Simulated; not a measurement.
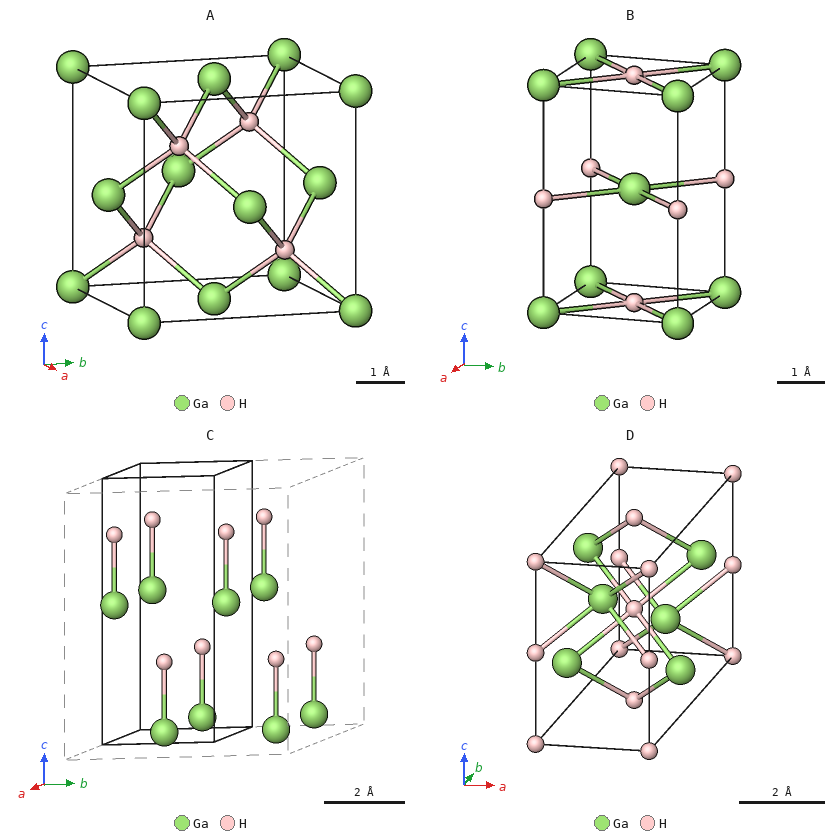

Four structures of GaH, each relaxed to rest (conventional cells in solid outline, small ones repeated, each panel with its own scale). Method: DFT PBE, scalar-relativistic, plane waves, PAW, without spin polarisation.

**Name the structure in each panel.**

A: zinc blende (sphalerite type), F-43m; B: 4 atoms a cell on a body-centred tetragonal lattice, I4/mmm; C: 4 atoms a cell on a primitive hexagonal lattice, P6_3mc; D: 8 atoms a cell on a base-centred orthorhombic lattice, Cmcm.

**Which of these is lowest in energy, and how far above it do the others lie?**

D, then C (+10 meV/atom), A (+42 meV/atom) and B (+77 meV/atom), energies at zero smearing.

**Collect the results in a table.**

| panel | structure | E − E(lowest) (meV/atom) | volume (Å³/atom) | gap (eV) |
| --- | --- | --- | --- | --- |
| D | Cmcm | 0 | 13.4 | metal |
| C | P6_3mc | 10 | 11.9 | metal |
| A | F-43m | 42 | 12.9 | metal |
| B | I4/mmm | 77 | 11.8 | metal |

Some of these may be structure types tried for this composition rather than known phases, and the most stable form need not be among them. Gaps are taken on the k-mesh, the band path or extra points of each run.

Timing: 4 timed runs behind this (PBE cell relaxation; inputs of 2 to 4 atoms) took 5.3 s to 9.1 min of wall time each, on 1 to 2 threads of various Arm Neoverse and Intel Xeon processors. Launch command of the longest: `dft run input.yaml --threads 1 --pin off --max-ram 2560MiB --backend cpu --events-out ev --progress --plain --runs-dir out`. The hosts were shared, and the program was a development build.
